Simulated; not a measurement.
## Geometry relaxation, with input and output: SnO2 (part 2 of 2)

SnO2 (I4₁/amd, 6 atoms in the cell); DFT LDA, scalar-relativistic, plane waves, PAW, no spin polarisation; cutoff 420 eV, 10×10×10 k-mesh, Gaussian smearing of 0.02 eV. The structure derives from a Materials Project entry. It belongs to a series of runs on one base structure; here: volume × 1.10, shape and atoms relaxed.

Geometry of the input (Å; fractional positions):
```
-2.0458  2.0458  5.2771
2.0458  -2.0458  5.2771
2.0458  2.0458  -5.2771
Sn 0.7500  0.2500  0.5000
Sn 0.0000  0.0000  0.0000
O  0.7998  0.7998  0.0000
O  0.9502  0.4502  0.5000
O  0.2002  0.2002  -0.0000
O  0.5498  0.0498  0.5000
```

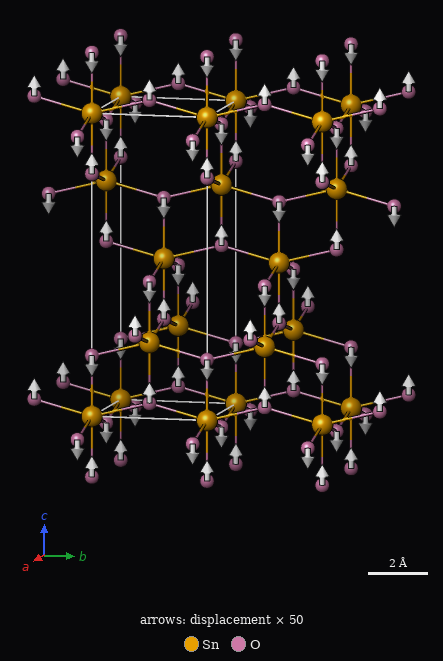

Figure 1. The starting structure with the displacements as white arrows, magnified 50 times (ball-and-stick view of the cell 2 times as large as that of the calculation, set on its symmetry axes, repeated 1 × 2 × 1, with bonded neighbours outside it, seen slightly off an axis). Over 3 geometry steps the energy falls by 6.8 meV per cell of the calculation. The largest force component goes from 0.21 to 0.00027 eV/Å. The pressure goes from −13.22 to −12.56 GPa. The largest moves relative to the cell, 0.015 Å, are those of O3, O4, O5 and O6. Sn stays in place. The drawn cell changes at constant volume: a = b 4.092 → 4.093 Å (0.0 %), c 10.554 → 10.547 Å (−0.1 %). Among the contacts that change: Sn1–O4 2.113 → 2.096 Å, Sn1–O3 2.112 → 2.117 Å. The space group stays I4_1/amd (No. 141). A last SCF at the same geometry on a re-selected plane-wave basis shifts the energy by next to nothing (0.0 meV per cell of the calculation). (Atoms are counted from 1 in the order of the input.)

```
basis re-selected at this cell: Δ(F+E_penalty+E_count) = -4.036e-5 eV, ΔP = +0.001 GPa vs the last step (what re-selecting the basis moved, of the pressure what is left beyond the Pulay correction that the steps carried, after the strain that the cell walked since its last selection, with what the two solves' SCF thresholds leave and, on support functions, any second-order correction that the steps lacked; it is no measure of the basis error at this ecutwfc). This SCF's stress stands 3.86e-2 GPa from its target on what of the cell is left free (relax.cell.stress_tol is 1.00e-1 GPa) and its largest allowed force component is 2.73e-4 eV/Å (relax.f_tol is 1.00e-2 eV/Å): within both
SCF converged after 5 iterations
Free energy (F): -13979.475185 eV
Harris-Foulkes:  -13979.475185 eV  (|F-HF|=8.37e-11)
Internal energy: -13979.475185 eV  (E = F + TS)
E sigma→0 (E₀):  -13979.475185 eV
Fermi energy:    6.104760 eV
--- Per-component energies (eV) ---
  E_band       = -285.178042
  E_kinetic    = 1069.834180
  E_local      = -3739.438878  (includes V_loc(G=0)·N_el)
  E_nonlocal   = 149.383299
  E_hartree    = 1842.475782
  E_xc         = -1038.624691
  E_vxc        = -559.989233  (∫ρ·V_xc dr)
  E_paw        = -8599.066228  (= ΣΔE_a)
  E_vpaw       = -889.928645  (= ΣTr[D̂ρ^β])
  E_aug_tail   = 0.009832  (compensation charges beyond the density's cutoff)
  E_ewald      = -3665.285963
  E_core_change = 1.237482  (= ΣΔE_core)
  E_smearing   = -0.000000  (= −TS)
  E_closure    = 0.000000  (closes the sum)
  Σ components = -13979.475185   (vs F -13979.475185, Δ=0.00e0)
--- Forces (eV/Å), atoms counted from 1 ---
  atom   1  Sn     0.00000000    -0.00000000     0.00000000
  atom   2  Sn     0.00000000     0.00000000     0.00000000
  atom   3  O      0.00000000     0.00000000     0.00027295
  atom   4  O     -0.00000000     0.00000000    -0.00027295
  atom   5  O      0.00000000    -0.00000000    -0.00027295
  atom   6  O      0.00000000    -0.00000000     0.00027295
  max |Σ_I F_I| component: 9.11e-18 eV/Å
--- Stress (GPa, compression-positive) ---
      -12.541087       0.000000       0.000000
        0.000000     -12.541087      -0.000000
        0.000000       0.000000     -12.599057
  P = ⅓ Tr σ = -12.5604 GPa (-125.604 kbar)
--- Band table (eV; the first three rows and the last of 102) ---
  k-point 0: bands = ["-14.5501", "-14.4922", "-14.3925", "-14.0542", "-13.9420", "-13.9420", "-13.8404", "-13.8156", "-13.8156", "-13.8076", "-12.1046", "-9.9846", "-9.0763", "-8.9756", "0.3681", "1.1251", "1.1251", "1.8817", "2.5656", "2.5656", "3.9463", "4.4966", "5.0606", "5.0606", "5.3963", "5.3963", "6.5628", "10.6754", "14.3874", "14.7801", "14.8101", "16.3405"]
  k-point 1: bands = ["-14.5383", "-14.4595", "-14.3615", "-14.0719", "-13.9437", "-13.9357", "-13.8414", "-13.8241", "-13.8195", "-13.8053", "-12.0002", "-10.0402", "-9.1055", "-9.0985", "-0.3784", "1.3477", "1.5796", "1.9403", "2.0185", "3.1071", "4.2010", "4.3849", "4.6607", "5.0791", "5.2639", "5.4401", "7.2762", "10.7092", "14.5267", "14.8277", "14.8510", "15.7614"]
  k-point 2: bands = ["-14.5057", "-14.3689", "-14.2751", "-14.1219", "-13.9492", "-13.9184", "-13.8435", "-13.8353", "-13.8304", "-13.8055", "-11.7057", "-10.1862", "-9.4410", "-9.1831", "-1.2154", "0.9928", "1.3587", "1.9397", "2.9775", "3.9641", "3.9791", "4.0922", "4.7313", "4.9146", "5.1248", "5.5358", "8.5435", "10.8560", "14.6222", "14.6456", "14.7210", "15.1176"]
  k-point 101: bands = ["-14.6724", "-14.6724", "-14.0267", "-14.0267", "-13.9749", "-13.9749", "-13.8240", "-13.8240", "-13.7803", "-13.7803", "-11.4260", "-11.4260", "-8.7006", "-8.7006", "0.7934", "0.7934", "1.8058", "1.8058", "2.9914", "2.9914", "3.2416", "3.2416", "4.6757", "4.6757", "5.4806", "5.4806", "9.3275", "9.3275", "12.8012", "12.8012", "16.5133", "16.5133"]
--- Relaxed structure (4 steps of the walk, 4 accepted, 1 SCFs on fresh bases) ---
  F+E_penalty+E_count = -13979.47518485 eV   max|allowed force component| = 2.730e-4 eV/Å   (the final SCF, on the basis selected at the relaxed cell)
  cell:  # Å, volume = 88.3472 Å³
    - [-2.0465541247968515, 2.0465541247968515, 5.273345645672231]
    - [2.0465541247968515, -2.0465541247968515, 5.273345645672231]
    - [2.0465541247968515, 2.0465541247968515, -5.273345645672231]
  atoms:
    - { symbol: Sn, position: [0.75, 0.25, 0.5] }
    - { symbol: Sn, position: [6.848515136991321e-21, 6.848515136991321e-21, 3.370869228766567e-36] }
    - { symbol: O, position: [0.8012241299391405, 0.8012241299391405, -8.908150174700598e-35] }
    - { symbol: O, position: [0.9487758700608594, 0.4487758700608594, 0.5] }
    - { symbol: O, position: [0.19877587006085926, 0.19877587006085926, -7.400245015317239e-35] }
    - { symbol: O, position: [0.5512241299391406, 0.05122412993914068, 0.5] }
```

**Trajectory as extended XYZ (Å, eV, eV/Å), 5 frames, from step=1 to step=5**
```
6
Lattice="-2.0458 2.0458 5.2771 2.0458 -2.0458 5.2771 2.0458 2.0458 -5.2771" Properties=species:S:1:pos:R:3:forces:R:3 step=1 energy=-13979.46839 pressure_GPa=-13.22
Sn    0.0000    2.0458    2.6385    0.0000   0.0000   0.0000
Sn    0.0000    0.0000    0.0000    0.0000   0.0000   0.0000
O     0.0000    0.0000    8.4410    0.0000   0.0000   0.2099
O     0.0000    2.0458    4.7517    0.0000   0.0000  -0.2099
O     0.0000    0.0000    2.1131    0.0000   0.0000  -0.2099
O     0.0000    2.0458    0.5254    0.0000   0.0000   0.2099
6
Lattice="-2.0412 2.0412 5.3008 2.0412 -2.0412 5.3008 2.0412 2.0412 -5.3008" Properties=species:S:1:pos:R:3:forces:R:3 step=2 energy=-13979.47400 pressure_GPa=-12.63
Sn    0.0000    2.0412    2.6504    0.0000   0.0000   0.0000
Sn    0.0000    0.0000    0.0000    0.0000   0.0000   0.0000
O     0.0000    0.0000    8.4981    0.0000   0.0000   0.0096
O     0.0000    2.0412    4.7539    0.0000   0.0000  -0.0096
O     0.0000    0.0000    2.1035    0.0000   0.0000  -0.0096
O     0.0000    2.0412    0.5469    0.0000   0.0000   0.0096
6
Lattice="-2.0440 2.0440 5.2865 2.0440 -2.0440 5.2865 2.0440 2.0440 -5.2865" Properties=species:S:1:pos:R:3:forces:R:3 step=3 energy=-13979.47485 pressure_GPa=-12.63
Sn    0.0000    2.0440    2.6433    0.0000   0.0000   0.0000
Sn    0.0000    0.0000    0.0000    0.0000   0.0000   0.0000
O     0.0000    0.0000    8.4724    0.0000   0.0000   0.0164
O     0.0000    2.0440    4.7439    0.0000   0.0000  -0.0164
O     0.0000    0.0000    2.1007    0.0000   0.0000  -0.0164
O     0.0000    2.0440    0.5426    0.0000   0.0000   0.0164
6
Lattice="-2.0466 2.0466 5.2733 2.0466 -2.0466 5.2733 2.0466 2.0466 -5.2733" Properties=species:S:1:pos:R:3:forces:R:3 step=4 energy=-13979.47514 pressure_GPa=-12.56
Sn    0.0000    2.0466    2.6367    0.0000   0.0000   0.0000
Sn    0.0000    0.0000    0.0000    0.0000   0.0000   0.0000
O     0.0000    0.0000    8.4503    0.0000   0.0000   0.0002
O     0.0000    2.0466    4.7331    0.0000   0.0000  -0.0002
O     0.0000    0.0000    2.0964    0.0000   0.0000  -0.0002
O     0.0000    2.0466    0.5402    0.0000   0.0000   0.0002
6
Lattice="-2.0466 2.0466 5.2733 2.0466 -2.0466 5.2733 2.0466 2.0466 -5.2733" Properties=species:S:1:pos:R:3:forces:R:3 step=5 energy=-13979.47518 pressure_GPa=-12.56
Sn    0.0000    2.0466    2.6367    0.0000   0.0000   0.0000
Sn    0.0000    0.0000    0.0000    0.0000   0.0000   0.0000
O     0.0000    0.0000    8.4503    0.0000   0.0000   0.0003
O     0.0000    2.0466    4.7331    0.0000   0.0000  -0.0003
O     0.0000    0.0000    2.0964    0.0000   0.0000  -0.0003
O     0.0000    2.0466    0.5402    0.0000   0.0000   0.0003
```

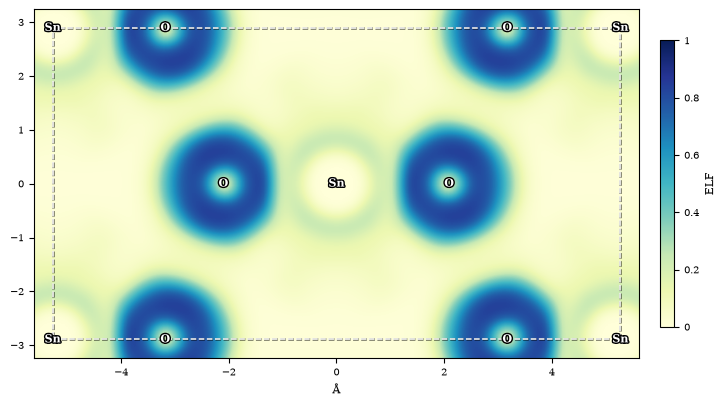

Figure 2. Electron localisation function on the (110) plane of the conventional cell. Atoms in the plane: Sn and O. Sn–O (2.10 Å): the ELF is about 0.25 at the midpoint. In a PAW calculation such maps are meaningful between the atoms, not at the nuclei.

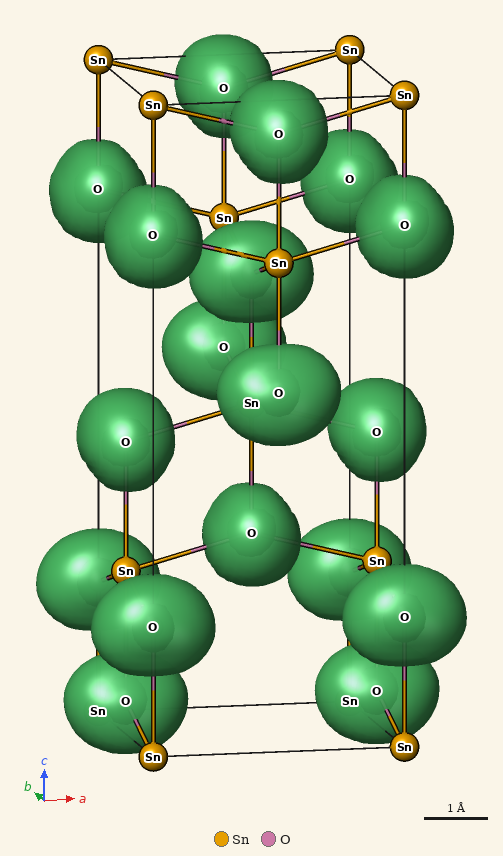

Figure 3. Isosurface of the electron localisation function at 0.7 (green), seen slightly off an axis. Only the valence region is drawn (cores and ρ < 0.01 e/Å³ removed). Sticks mark near contacts. The outline is the cell set on symmetry axes. Values along some short contacts: Sn–O (2.10 Å): the ELF is about 0.25 at the midpoint.

The LDA fixed-volume relaxation behind this (6 atoms in its input) took 3.1 min of wall time on one thread of Intel Xeon at 2.5 GHz (Skylake/Cascade Lake), with a peak memory of 0.55 GiB. The command was `dft run input.yaml --threads 1 --pin off --max-ram 2560MiB --backend cpu --events-out ev --progress --plain --runs-dir out`. The host was shared, and the program was a development build.
